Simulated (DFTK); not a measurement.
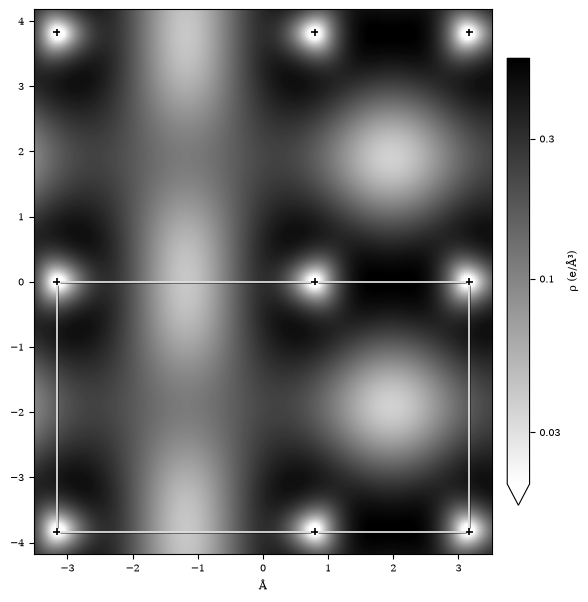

The valence charge density (pseudo) on a plane through atoms (crosses mark nuclei in the plane).

The calculation used Kohn-Sham DFT of a periodic cell, PBE, dojo.nc.sr.PBE.v0_4_1.standard.upf (DFTK 0.8.2).

Candidates:
A. Si, a = 3.83 Å, b = 3.83 Å, c = 6.33 Å, α = 90.00°, β = 90.00°, γ = 120.00°. Space group P6₃/mmc; a cell that goes back to a database of computed crystals (as listed there, or changed since), not necessarily the ambient phase.
B. Si2W, a = 3.21 Å, b = 3.21 Å, c = 7.83 Å, α = 90.00°, β = 90.00°, γ = 90.00°. Space group I4/mmm; computed pressure about 3 GPa in this cell.
C. C, a = 2.52 Å, b = 2.52 Å, c = 4.12 Å, α = 90.00°, β = 90.00°, γ = 120.00°. Space group P6₃/mmc; computed pressure about 3 GPa in this cell.

**Which candidate gave the map?**

Candidate A: Si on the (11̄0) plane of the conventional cell, which holds Si. Si–Si (2.37 Å): the density is about 0.56 e/Å³ at the midpoint.

Cost: 3 timed runs behind this (PBE single point; inputs of 3 to 4 atoms) took 70 s to 9.4 min of wall time each, on one thread of various Intel Xeon processors. Launch command: `julia --threads=1 run.jl`. The hosts were shared with other jobs, which can slow a run.
